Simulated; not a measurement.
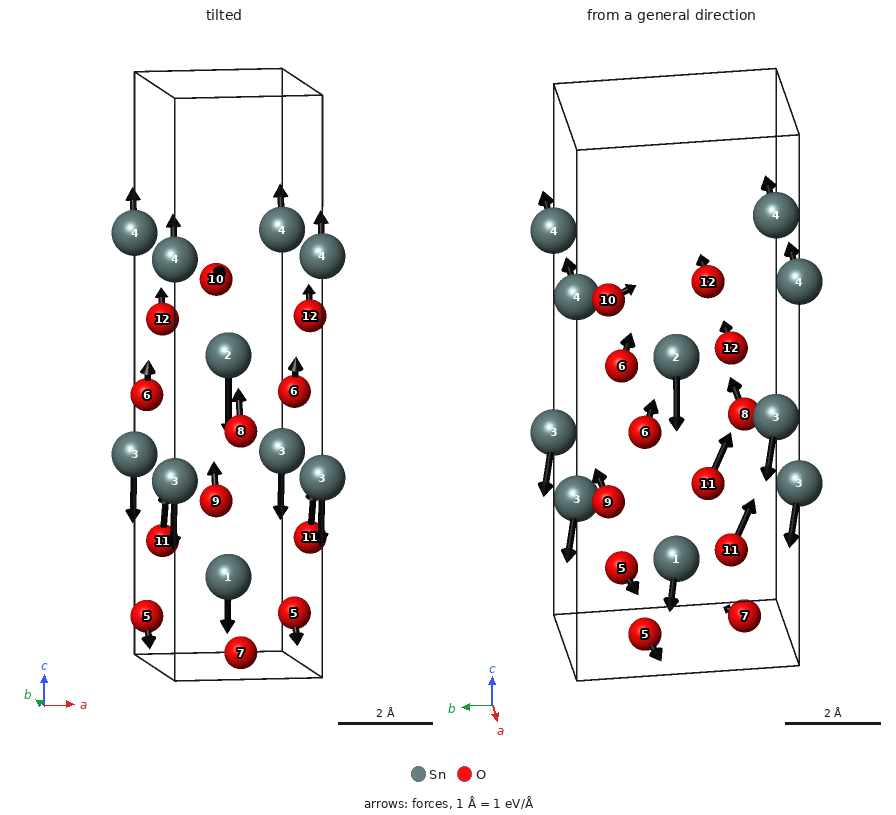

The crystal in a spheres-only representation, seen slightly off an axis and from a general direction. Atoms at the boundary of the simulation cell (the box) are drawn once for each face, edge or corner they touch. The arrows are the computed forces on the atoms.

System: SnO2. Setup: unnamed code, DFT r2SCAN, scalar-relativistic, plane waves, PAW; wavefunction cutoff 500 eV, k-points on an 8×6×3 grid, Gaussian smearing of 0.05 eV, no spin polarisation.

### Is this an equilibrium geometry?

No. The atoms still feel forces of up to about 1.3 eV/Å, far above a usual threshold of 0.01 to 0.03 eV/Å.

### Which atom has the biggest force on it?

Sn2, about 1.3 eV/Å.

Origin of the cell: a structure listed in the Materials Project. The crystal was then opened or pressed together across a cut. It went into a calculation with the program.

Timing: the r2SCAN single point behind this (12 atoms in its input) took 30 s of wall time on 2 threads of Intel Xeon 6975P-C (Granite Rapids), with a peak memory of 1.1 GiB. The host was shared, so the time is rough. The program was a development build.
